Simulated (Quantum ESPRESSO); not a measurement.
## Geometry relaxation, with input and output: ZrPbO3 (part 2 of 2)

ZrPbO3 (Pm-3m, 5 atoms in the cell); Kohn-Sham DFT of a periodic cell, PBEsol, GBRV 1.5 PBEsol, no spin polarisation (Quantum ESPRESSO 7.5); cutoff 612.26 eV, 6×6×6 k-mesh, fermi-dirac of 0.05 eV. The structure derives from a Materials Project entry.

Geometry of the input (Å; fractional positions):
```
4.2089  0.0000  0.0000
0.0000  4.2089  0.0000
0.0000  0.0000  4.2089
Pb 0.5000  0.5000  0.5000
Zr 0.0000  0.0000  0.0000
O  0.0000  0.5000  0.0000
O  0.0000  0.0000  0.5000
O  0.5000  0.0000  0.0000
```

**What the program printed, continued**
```
          k = 0.0000 0.0000 0.1667 (  2573 PWs)   bands (ev):

   -37.9288 -16.1642 -16.1025 -16.1025  -7.3361  -7.0550  -6.9855  -6.6653
    -6.6653  -6.6608  -6.4844  -6.3852   2.5693   6.6686   6.6686   6.7211
     7.9749   7.9749   8.0934   8.1156   8.6121   8.6121  12.6812  13.1540
    13.1540  13.9931  15.1092  15.1092  16.3166  17.1422  18.1298

          k = 0.0000 0.0000 0.3333 (  2561 PWs)   bands (ev):

   -37.9275 -16.2798 -16.0996 -16.0996  -7.2118  -6.9450  -6.7933  -6.6734
    -6.6734  -6.6599  -6.5978  -6.1398   2.2314   5.9135   6.7040   6.7040
     7.6708   7.6708   7.9744   8.3961   8.6125   8.6125  12.2499  12.7048
    13.8614  13.8614  15.1197  15.1197  16.3705  18.1358  18.3554

          k = 0.0000 0.0000-0.5000 (  2560 PWs)   bands (ev):

   -37.9268 -16.3354 -16.0982 -16.0982  -7.1639  -6.8393  -6.7427  -6.7051
    -6.6774  -6.6774  -6.6595  -5.9393   2.0845   5.3402   6.6990   6.6990
     7.5643   7.5643   7.9173   8.6268   8.6268   8.9698  11.3171  12.7168
    13.9622  13.9622  15.4137  15.4137  16.3911  18.1379  18.7801

          k = 0.0000 0.1667 0.1667 (  2578 PWs)   bands (ev):

   -37.9282 -16.1634 -16.1616 -16.1010  -7.2413  -6.9674  -6.9342  -6.6658
    -6.6644  -6.6611  -6.4573  -6.3860   2.4185   6.5647   6.7171   6.8366
     7.5533   7.8360   7.8428   8.2898   8.3776   8.5232  13.1051  13.2357
    13.3069  13.9607  14.3936  14.9158  16.7343  17.5876  18.1353

          k = 0.0000 0.1667 0.3333 (  2564 PWs)   bands (ev):

   -37.9268 -16.2778 -16.1592 -16.0981  -7.1676  -6.8466  -6.7644  -6.6737
    -6.6647  -6.6429  -6.5126  -6.1559   2.1445   5.9207   6.6267   6.7886
     7.1764   7.5676   7.7262   8.3080   8.4708   8.5874  12.4226  13.1968
    13.8573  13.8831  14.8256  14.8527  16.8667  18.1387  18.7414

          k = 0.0000 0.1667-0.5000 (  2560 PWs)   bands (ev):

   -37.9262 -16.3332 -16.1576 -16.0966  -7.1503  -6.7298  -6.7217  -6.6960
    -6.6780  -6.6646  -6.5469  -5.9483   2.0197   5.3535   6.5541   6.7986
     7.1208   7.4703   7.8822   8.2619   8.4709   8.7210  11.8830  13.2278
    13.8125  13.8423  15.1539  15.3697  16.8751  18.1398  19.1818

          k = 0.0000 0.3333 0.3333 (  2562 PWs)   bands (ev):

   -37.9255 -16.2746 -16.2729 -16.0950  -7.2091  -6.7099  -6.7018  -6.6749
    -6.6736  -6.4746  -6.2629  -6.1601   1.9720   5.8657   6.0821   6.7177
     6.9559   7.0066   7.3374   8.2457   8.3239   8.7659  12.7185  13.6045
    13.6050  14.2594  14.4281  15.2421  17.1965  18.1409  19.8258

          k = 0.0000 0.3333-0.5000 (  2576 PWs)   bands (ev):

   -37.9249 -16.3288 -16.2717 -16.0934  -7.2366  -6.6924  -6.6790  -6.6746
    -6.6627  -6.4143  -6.2394  -5.9684   1.8870   5.3796   6.0178   6.5776
     7.0140   7.0660   7.2490   7.9352   8.2889   8.9114  12.8499  13.4744
    13.4750  14.2271  14.8334  15.6703  17.1988  18.1413  20.3219

          k = 0.0000-0.5000-0.5000 (  2544 PWs)   bands (ev):

   -37.9242 -16.3266 -16.3266 -16.0918  -7.2785  -6.6837  -6.6796  -6.6796
    -6.6387  -6.3450  -5.9796  -5.9796   1.8196   5.3351   5.4878   6.8078
     6.8078   7.1314   7.1314   7.4353   8.2361   9.1166  13.2395  13.3243
    13.3243  14.7467  14.7467  15.9420  17.1796  18.1425  20.7588

          k = 0.1667 0.1667 0.1667 (  2593 PWs)   bands (ev):

   -37.9275 -16.1625 -16.1601 -16.1601  -7.1067  -6.9155  -6.9155  -6.6730
    -6.6730  -6.6348  -6.3980  -6.3980   2.3205   6.4287   6.4287   7.0647
     7.4193   7.4193   8.1709   8.1709   8.1753   8.3726  12.7426  13.6270
    13.6270  14.0279  14.4298  14.4298  17.5887  17.5887  18.1376

          k = 0.1667 0.1667 0.3333 (  2572 PWs)   bands (ev):

   -37.9262 -16.2759 -16.1581 -16.1571  -7.0319  -6.8756  -6.7581  -6.6849
    -6.6698  -6.5622  -6.4270  -6.1495   2.1243   5.9180   6.1165   6.6221
     7.2583   7.2886   7.7962   8.2884   8.3850   8.4534  12.2182  13.6212
    13.7455  14.2647  14.7391  14.8332  17.5834  18.1394  18.9114

          k = 0.1667 0.1667-0.5000 (  2556 PWs)   bands (ev):

   -37.9255 -16.3312 -16.1564 -16.1556  -7.0262  -6.8545  -6.7173  -6.6886
    -6.6663  -6.5255  -6.4450  -5.9394   2.0280   5.3629   5.9635   6.6668
     7.2360   7.3856   7.5798   8.3311   8.4127   8.4559  12.1480  13.2364
    13.7320  14.3086  15.2546  15.2885  17.5680  18.1403  19.3860

          k = 0.1667 0.3333 0.3333 (  2560 PWs)   bands (ev):

   -37.9249 -16.2728 -16.2713 -16.1544  -7.0499  -6.7571  -6.7523  -6.6782
    -6.6634  -6.3918  -6.1867  -6.1108   2.0650   5.8034   5.8601   6.0983
     6.2081   7.2960   7.6381   8.1721   8.2797   8.7773  12.3436  13.6726
    14.1512  14.6094  14.6444  15.2604  18.1230  18.1407  19.8157

          k = 0.1667 0.3333-0.5000 (  2564 PWs)   bands (ev):

   -37.9242 -16.3271 -16.2701 -16.1528  -7.0824  -6.7573  -6.7236  -6.6757
    -6.6519  -6.3275  -6.1467  -5.9220   2.0265   5.3814   5.7187   5.9638
     6.1478   7.2339   7.4167   8.1234   8.2485   8.9076  12.9436  13.0940
    14.1862  14.6168  15.0858  15.6664  18.1178  18.1412  20.3237

          k = 0.1667-0.5000-0.5000 (  2556 PWs)   bands (ev):

   -37.9235 -16.3250 -16.3250 -16.1512  -7.1276  -6.7303  -6.7303  -6.6719
    -6.6382  -6.2548  -5.9133  -5.9133   2.0156   5.3387   5.4888   5.8170
     5.8170   6.7878   7.4363   8.1455   8.1455   9.1114  13.4296  13.4296
    13.6603  15.0597  15.0597  15.9525  18.0839  18.1419  20.4079

          k = 0.3333 0.3333 0.3333 (  2542 PWs)   bands (ev):

   -37.9235 -16.2696 -16.2681 -16.2681  -6.8672  -6.8227  -6.8227  -6.6566
    -6.6566  -6.1284  -6.0262  -6.0262   2.2592   5.3294   5.3294   5.9717
     5.9717   6.1988   6.7595   8.7110   8.7110   8.8411  12.5908  14.1581
    14.1581  15.2194  15.2194  15.3694  18.1410  19.7156  19.7156

          k = 0.3333 0.3333-0.5000 (  2536 PWs)   bands (ev):

   -37.9229 -16.3235 -16.2672 -16.2665  -6.8884  -6.8522  -6.7859  -6.6543
    -6.6447  -6.0436  -5.9885  -5.8379   2.3572   5.0860   5.2728   5.4227
     5.9616   6.1606   6.2067   8.7701   8.8105   8.9473  13.4052  13.5190
    14.5215  15.2934  15.6121  15.6764  18.1413  19.4263  20.3106

          k = 0.3333-0.5000-0.5000 (  2532 PWs)   bands (ev):

   -37.9222 -16.3218 -16.3218 -16.2653  -6.9133  -6.8130  -6.8130  -6.6483
    -6.6371  -5.9575  -5.7990  -5.7990   2.5586   5.0273   5.0273   5.3460
     5.4793   5.5248   6.0788   8.8864   8.8864   9.1011  13.9965  13.9965
    14.2710  15.6422  15.6422  15.9748  18.1415  19.2232  20.2718

          k =-0.5000-0.5000-0.5000 (  2512 PWs)   bands (ev):

   -37.9216 -16.3202 -16.3202 -16.3202  -6.8483  -6.8483  -6.8483  -6.6365
    -6.6365  -5.7476  -5.7476  -5.7476   3.0346   4.7458   4.7458   4.7458
     5.3496   5.3496   5.5858   9.0959   9.0959   9.0959  14.4981  14.4981
    14.4981  15.9865  15.9865  15.9865  19.2571  19.2573  19.2573

     the Fermi energy is    10.3004 ev

!    total energy              =    -360.16935879 Ry
     estimated scf accuracy    <          1.6E-10 Ry
     smearing contrib. (-TS)   =      -0.00000000 Ry
     internal energy E=F+TS    =    -360.16935879 Ry

     The total energy is F=E-TS. E is the sum of the following terms:
     one-electron contribution =     -69.43768330 Ry
     hartree contribution      =      63.15115580 Ry
     xc contribution           =    -102.25021963 Ry
     ewald contribution        =    -251.63261167 Ry

     convergence has been achieved in  10 iterations

     negative rho (up, down):  8.200E-02 0.000E+00

     Forces acting on atoms (cartesian axes, Ry/au):

     atom    1 type  1   force =     0.00000000    0.00000000    0.00000000
     atom    2 type  2   force =     0.00000000    0.00000000    0.00000000
     atom    3 type  3   force =     0.00000000    0.00000000    0.00000000
     atom    4 type  3   force =     0.00000000    0.00000000    0.00000000
     atom    5 type  3   force =     0.00000000    0.00000000    0.00000000

     Total force =     0.000000     Total SCF correction =     0.000000

     Computing stress (Cartesian axis) and pressure

     negative rho (up, down):  8.200E-02 0.000E+00
          total   stress  (Ry/bohr**3)                   (kbar)     P=      -75.16
  -0.00051093   0.00000000   0.00000000          -75.16        0.00        0.00
   0.00000000  -0.00051093   0.00000000            0.00      -75.16        0.00
   0.00000000   0.00000000  -0.00051093            0.00        0.00      -75.16

     BFGS Geometry Optimization
     Energy error            =      0.0E+00 Ry
     Gradient error          =      0.0E+00 Ry/Bohr

     bfgs converged in   1 scf cycles and   0 bfgs steps
     (criteria: energy <  1.0E-05 Ry, force <  4.0E-04 Ry/Bohr)

     End of BFGS Geometry Optimization

     Final energy             =    -360.1693587940 Ry
Begin final coordinates

ATOMIC_POSITIONS (bohr)
Pb               3.9768653234        3.9768653234        3.9768653234
Zr               0.0000000000        0.0000000000        0.0000000000
O                0.0000000000        3.9768653234        0.0000000000
O                0.0000000000        0.0000000000        3.9768653234
O                3.9768653234        0.0000000000        0.0000000000
End final coordinates

=------------------------------------------------------------------------------=
   JOB DONE.
=------------------------------------------------------------------------------=
```

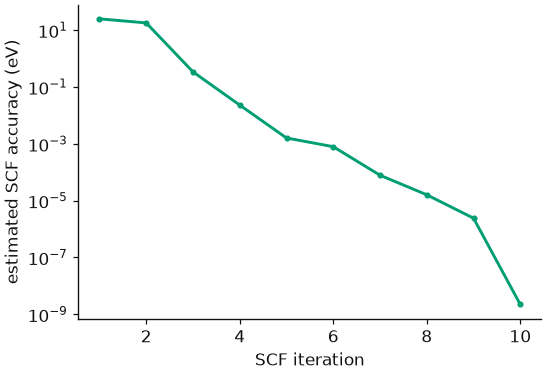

Figure 1. Convergence of the self-consistent field: estimated SCF accuracy against the iteration. The field takes 10 iterations in all.

**Results in brief**

- outcome: converged
- space group (tolerance 0.01 Å): Pm-3m (221)
- electrons treated: 44
- free energy: −4900.3538 eV
- Fermi energy: 10.300 eV
- gap on the k-point mesh: 2.20 eV
- pressure: −7.52 GPa
- final volume: 74.56 Å³
- largest force (length of the vector): under 0.001 eV/Å
- wall time: 20 s (CPU time 39 s)
- peak memory: 0.34 GiB

**Remarks**

Notes on the run: negative rho. Spin–orbit coupling is left out, which matters for Pb. The cell is under a tension of 7.5 GPa at this level, so it is not at its volume of zero pressure.

Hardware: 2 MPI ranks of Arm Neoverse V2. The host was shared with other jobs.
